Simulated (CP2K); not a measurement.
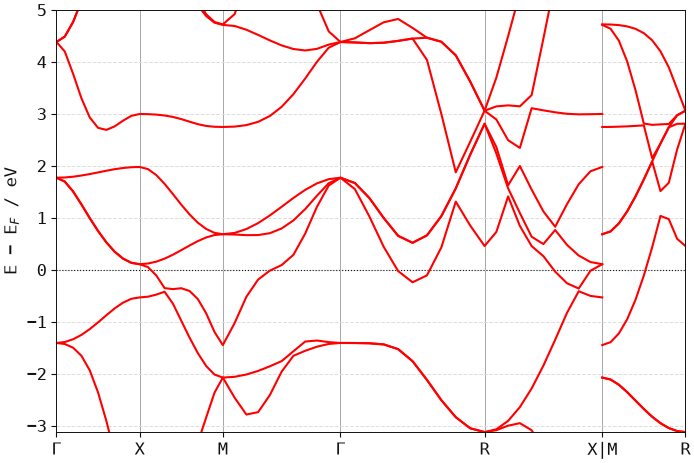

Band structure of CsCl-type TiAl, space group Pm-3m, 2 atoms in the cell (cubic a = 3.179 Å). Computed with CP2K 2026.2: LDA, GTH_POTENTIALS Ti GTH-PADE-q12, Al GTH-PADE-q3; TZVP-MOLOPT-PBE-GTH basis, no spin polarisation, no spin-orbit coupling, 8×8×8 k mesh, Fermi-Dirac smearing of 0.05 eV. Energies are counted from the Fermi level.

A metal: 1 band crosses the Fermi level along this path. At X the nearest levels lie 0.53 eV below and 0.10 eV above the Fermi level.

The basis of atomic orbitals isn't converged, which shifts gaps and empty levels. The k mesh is thin for a metal, so its Fermi level is uncertain. The cell is at −6 GPa in this functional and basis. The usual form of TiAl is tetragonal (L1₀). Bands are joined in order of energy, so crossings between the computed points show as kinks or gaps.

Time and hardware: the LDA band structure behind this (2 atoms in its input) took 43 s (wall time) on one thread of Arm Neoverse V2. Launch command: `OMP_NUM_THREADS=1 cp2k.psmp -i tial_bands.inp -o tial_bands.out`. The host was shared, so the time is rough.
